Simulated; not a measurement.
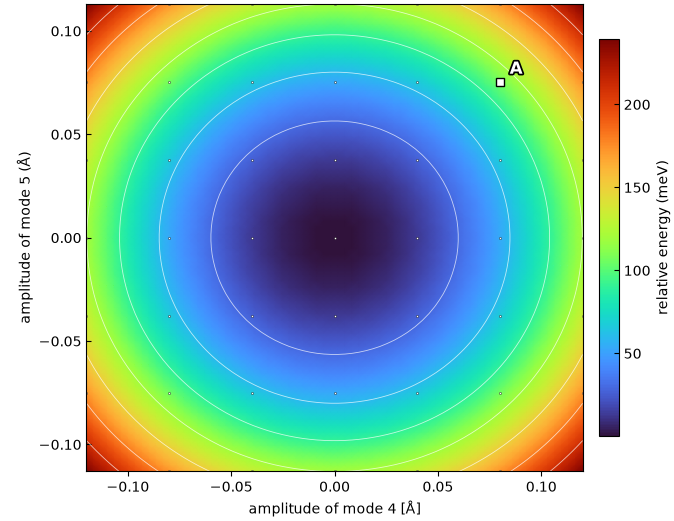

AlGaN2 (P3m1, No. 156; 8 atoms in the cell). 
- The energy is mapped over two normal modes frozen in (zone-centre modes of the 8-atom cell of this scan, which folds in the wave vector (0, 1/2, 1/2) of the primitive cell).
- The first coordinate is: amplitude of mode 4 (172 cm⁻¹), largest displacement; the second: amplitude of mode 5 (177 cm⁻¹), largest displacement.
- Nothing is relaxed (the cell and all other modes fixed).
- The grid has 7 × 7 points; 16 points were computed and 33 follow by symmetry.
- Points are written as (first, second).
- Energies are in meV per cell, from the lowest grid point.
- Method: DFT PBEsol, scalar-relativistic, plane waves, PAW. Settings: cutoff 520 eV, k-mesh 8×8×8, gaussian smearing 0.05 eV, no spin polarisation.

Drawn: a smooth colour map with a few white contour lines, dots at the grid points, the point A. Between grid points the surface is interpolated.

> Is A at rest? If not, where is it pushed?

A, at (0.08 Å, 0.075 Å), is not a stationary point. The computed force is 1300 meV for each Å towards smaller values of the first coordinate and 1400 meV for each Å towards smaller values of the second coordinate.

PAW datasets: the set soft_1.

Run time: the run behind this (8 atoms in its input) took 22 min (wall time) on 2 threads of Arm Neoverse N1. Command: `dft run input.yaml --threads 2 --pin off --max-ram 4096MiB --backend cpu --events-out ev --progress --plain --runs-dir out`. The host was shared, so the time is rough. The program was a development build.
